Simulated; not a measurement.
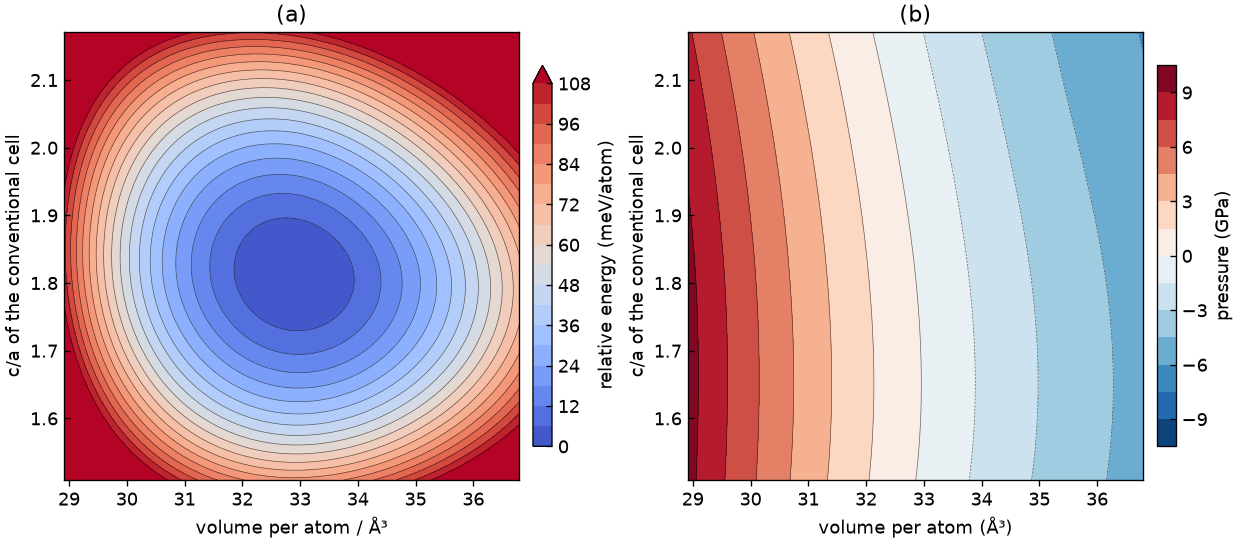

HfTe₂ (P-3m1, No. 164; 3 atoms in the cell). The energy is mapped over volume and the cell's shape. Coordinates scanned: (1) volume per atom; (2) c/a of the conventional cell. Nothing is relaxed (fractional coordinates fixed). The grid has 5 × 5 points. Points are written as (first, second). Energies: meV/atom, counted from the lowest grid point. 2 points of the grid have a gap on the k-mesh. Theory: DFT PBE, scalar-relativistic, plane waves, PAW. Settings: cutoff 420 eV, k-mesh 12×12×6 in the order of the run's cell vectors, gaussian smearing 0.15 eV, no spin polarisation.

Panel (a) is the energy and panel (b) the computed pressure on the same grid.

Drawn: filled contours, one colour for all values above the top of the scale. Between grid points the surface is interpolated.

Q: How does the pressure vary over the map, and what is it at the lowest grid point?

A: It runs from −6.1 GPa at (36.80 Å³, 2.171) to 9.6 GPa at (28.91 Å³, 1.653). At the lowest grid point, (32.85 Å³, 1.810), it is 0.0 GPa. The pressure is minus the slope of the energy with volume, so it vanishes at the true minimum, which need not be a grid point.

| c/a of the conventional cell ↓, volume per atom → | 28.91 | 30.88 | 32.85 | 34.83 | 36.80 |
| --- | --- | --- | --- | --- | --- |
| 2.171 | 7.7 | 2.5 | −1.3 | −4.1 | −6.1 |
| 1.982 | 8.8 | 3.5 | −0.5 | −3.4 | −5.6 |
| 1.810 | 9.4 | 4.0 | 0.0 | −3.0 | −5.2 |
| 1.653 | 9.6 | 4.2 | 0.2 | −2.8 | −5.0 |
| 1.509 | 9.5 | 4.0 | 0.0 | −2.9 | −5.1 |

PAW datasets: the set soft_1.

The run behind this (3 atoms in its input) took 19 min (wall time) on one thread of Arm Neoverse N1. Command: `dft run input.yaml --threads 1 --pin off --max-ram 2048MiB --backend cpu --events-out ev --progress --plain --runs-dir out`. The host was shared, and the program was a development build.
